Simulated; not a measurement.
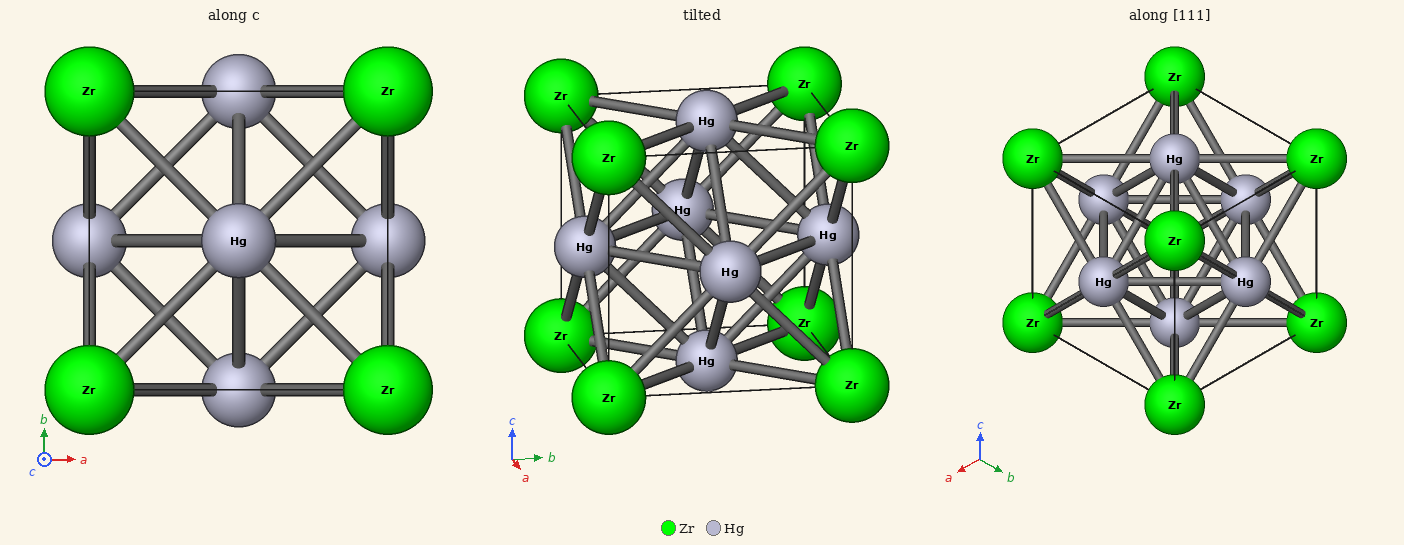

We look at a ball-and-stick model of the crystal along the c axis, slightly off an axis and along [111]. One conventional unit cell is framed, with atoms on its boundary repeated.

Cell parameters: a = 4.47 Å, b = 4.47 Å, c = 4.47 Å, α = 90.00°, β = 90.00°, γ = 90.00°.

Connected in the drawing: Hg–Hg up to 3.22 Å, Hg–Zr up to 3.54 Å (cut-off distances).

Count the atoms and give the formula.

ZrHg₃. The cell holds 1 Zr, 3 Hg, counting shared atoms by their share.

Determine the space group.

Pm-3m (No. 221), with Zr on 1a and Hg on 3c.

Structure type?

Cu₃Au (L1₂) type.

It goes back to a structure as deposited in the Crystallography Open Database. The cell was then strained or its atoms displaced on purpose. An electronic-structure calculation with the program was run on it.

Time and hardware: the PBE single point behind this (4 atoms in its input) took 6.6 s of wall time on one thread (processor not recorded). The program was a development build.
